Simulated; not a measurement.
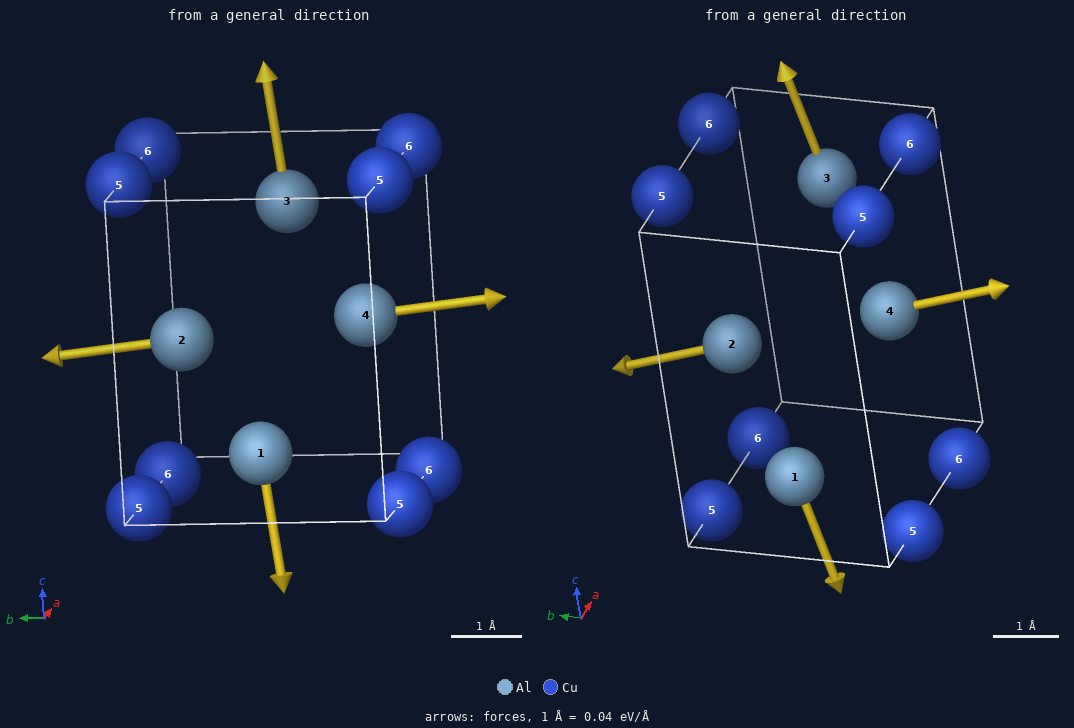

Crystal structure, spheres-only style, seen from two general directions. The cell (the run's own, in a reduced setting) is drawn as a box. The arrows are the computed forces on the atoms.

System: Al$_{2}$Cu. Setup: DFT PBEsol, scalar-relativistic, plane waves, PAW; plane waves up to 420 eV, k-points about 0.17 Å⁻¹ apart, Gaussian smearing of 0.1 eV, no spin polarisation.

Has this structure been optimised to equilibrium?

No. The atoms still feel forces of up to about 0.066 eV/Å, above a usual threshold of 0.01 to 0.03 eV/Å.

Where does the largest force act?

All Al atoms, about 0.066 eV/Å.

The model was built from a structure as deposited in the Crystallography Open Database. Earlier steps of the study, as a rule a relaxation of our own, may have changed the cell and positions, so they can lie some per cent off the listed ones. It went into a calculation with the program.

The PBEsol single point behind this (6 atoms in its input) took 86 s on one thread of Intel Xeon Platinum 8488C (Sapphire Rapids), with a peak memory of 0.66 GiB. The host was shared with other jobs. The program was a development build.
